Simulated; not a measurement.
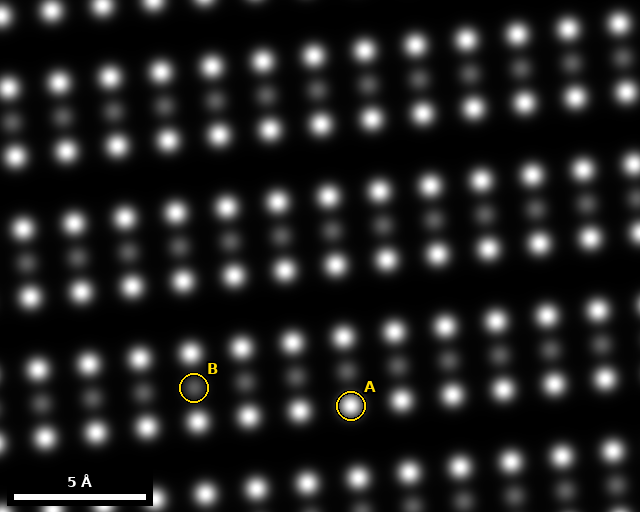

Dark-field STEM-like image of NiTe$_{2}$ (P-3m1, No. 164) along [210]. The image is simulated as a sum over atoms of Z^1.7, blurred by a 0.69 Å probe (no channelling). The probe carries 15 % of its weight in a tail 2.5 times as wide. Structure: the geometry relaxed with the program, DFT, PAW plane waves, pbe, spin-orbit.

```cif
data_structure
_symmetry_space_group_name_H-M 'P-3m1'
_symmetry_Int_Tables_number 164
_cell_length_a 3.8933
_cell_length_b 3.8933
_cell_length_c 5.3790
_cell_angle_alpha 90.000
_cell_angle_beta 90.000
_cell_angle_gamma 120.000
_cell_volume 70.61
loop_
_atom_site_label
_atom_site_type_symbol
_atom_site_symmetry_multiplicity
_atom_site_Wyckoff_symbol
_atom_site_fract_x
_atom_site_fract_y
_atom_site_fract_z
_atom_site_occupancy
Te1 Te 2 d 0.33333 0.66667 0.24329 1
Ni1 Ni 1 a 0.00000 0.00000 0.00000 1
```

**Name the elements in each circled column.**

A: Te (1 Te per 6.74 Å along the beam; the brightest kind). B: Ni (1 Ni per 6.74 Å along the beam; about 35 % of the brightest peak). Brightness is counted from the darkest point of the image.

The run behind this (3 atoms in its input) took 2.5 min of wall time on 2 threads of Arm Neoverse V1. The command was `dft run input.yaml --threads 2 --pin off --max-ram 3584MiB --backend cpu --events-out ev --progress --plain --runs-dir out`. The host was shared, and the program was a development build.
